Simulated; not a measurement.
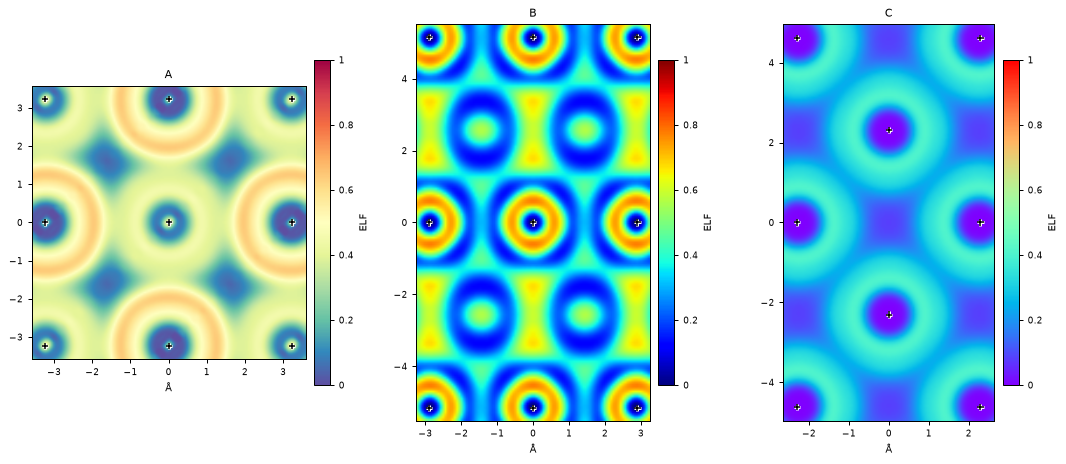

The ELF of 3 systems, each on a plane through atoms (crosses mark nuclei in the plane).

Level of theory: Kohn-Sham DFT of a periodic cell, r2SCAN, built-in PAW.

System 1: Pb, the (010) plane of the conventional cell. Space group Fmmm; computed pressure about 20 GPa in this cell.

```xyz
4
Lattice="-0.0001 0.0002 -4.5847 -0.0002 -4.5933 0.0002 -4.6133 -0.0002 0.0002" Properties=species:S:1:pos:R:3 pbc="T T T"
Pb   -0.0001   -2.2965   -2.2922
Pb   -2.3067    0.0000   -2.2922
Pb   -2.3068   -2.2967    0.0002
Pb    0.0000    0.0000    0.0000
```

System 2: Ta, the (100) plane of the conventional cell. Space group P6₃/mmc; a structure from a database of computed crystals, not necessarily the ambient phase; computed pressure about −4 GPa in this cell.

```
Ta
1.0
     2.90037    0.00000    0.00000
    -1.45019    2.51180    0.00000
     0.00000    0.00000    5.16627
Ta
2
Direct
  0.33333 0.66667 0.25000
  0.66667 0.33333 0.75000
```

System 3: BiTe, the (100) plane of the conventional cell. Space group Fm-3m.

```
Bi Te
1.0
     6.47000    0.00000    0.00000
     0.00000    6.47000    0.00000
     0.00000    0.00000    6.47000
Bi Te
4 4
Direct
  0.00000 0.00000 0.00000
  0.50000 0.50000 0.00000
  0.50000 0.00000 0.50000
  0.00000 0.50000 0.50000
  0.50000 0.00000 0.00000
  0.00000 0.50000 0.00000
  0.00000 0.00000 0.50000
  0.50000 0.50000 0.50000
```

Q: Match each panel to its system.

A: Panel A is system 3, BiTe: the plane holds Bi and Te. Bi–Te (3.23 Å): the ELF peaks at about 0.65 in the valence shell of Te, 1.3 Å from its nucleus, and drops to about 0.40 between the two atoms. Panel B is system 2, Ta: the plane holds Ta. Ta–Ta (2.90 Å): the ELF is about 0.30 at the midpoint. Panel C is system 1, Pb: the plane holds Pb. Pb–Pb (3.25 Å): the ELF is about 0.25 at the midpoint; no localised pair shows between them.

Wall-clock times: r2SCAN band structure (2 runs, 2 atoms), 5.4 to 11 s each on 2 threads of Arm Neoverse V1; r2SCAN cell relaxation, 56 s on 2 threads of Arm Neoverse V2. Launch command: `dft run input.yaml --threads 2 --pin off --max-ram 5632MiB --backend cpu --events-out ev --progress --plain --runs-dir out`. The times give a sense of scale, and aren't a controlled comparison. The hosts were shared, so the times are rough. The program was a development build.
